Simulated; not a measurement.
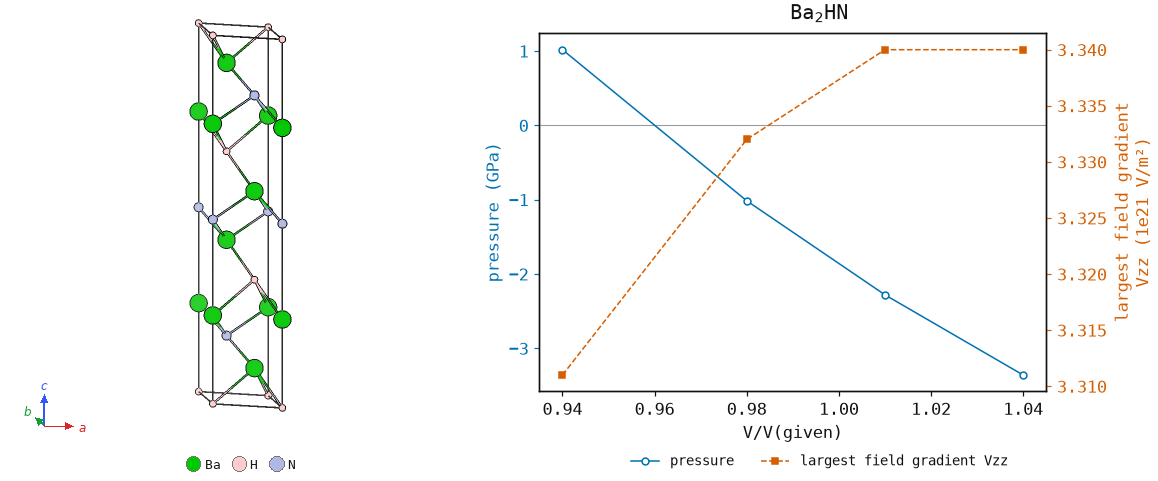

Method: periodic Kohn-Sham DFT of a crystal at fixed atoms, scaled to the stated factor times the given cell; pressure positive in compression. Level: PBEsol.

```tsv
setting	value
method	frozen-core PAW
relativity	scalar
k mesh	9×9×9
occupations	Fermi–Dirac
smearing width	0.01 eV
wave cutoff	420 eV
PAW set	soft_2
```

Cell as given: a = 7.216 Å, b = 7.216 Å, c = 7.216 Å, α = 32.40°, β = 32.40°, γ = 32.40°; 4 atoms.

Caption: Pressure and largest field gradient Vzz against V/V(given) for Ba₂HN, space group R-3m (No. 166). The conventional cell is drawn beside the plot.

V(given) is 23.97 Å³/atom.

The pressure falls from 1.018 GPa at V/V(given) 0.94 to −3.359 GPa at 1.04, and changes sign near 0.96. The largest field gradient Vzz rises from 3.311 1e21 V/m² at V/V(given) 0.94 to 3.340 1e21 V/m² at 1.04.

Limits of the calculation: PAW files made with PBE; field gradient without spin-orbit coupling on heavy atoms; no spin-orbit coupling on heavy atoms; the atomic fractions, and in a volume scan the shape, are frozen while scaling, which makes layered, chain and framework solids too stiff.

Timing: 4 timed runs behind this (inputs of 4 atoms) needed 11 to 15 s of wall time each, on one thread of AMD EPYC 7R43 (Zen 3). Launch command: `dft run input.yaml --threads 1 --pin off --max-ram 4096MiB --backend cpu --events-out ev --progress --plain --runs-dir out`. The hosts were shared, and the program was a development build.
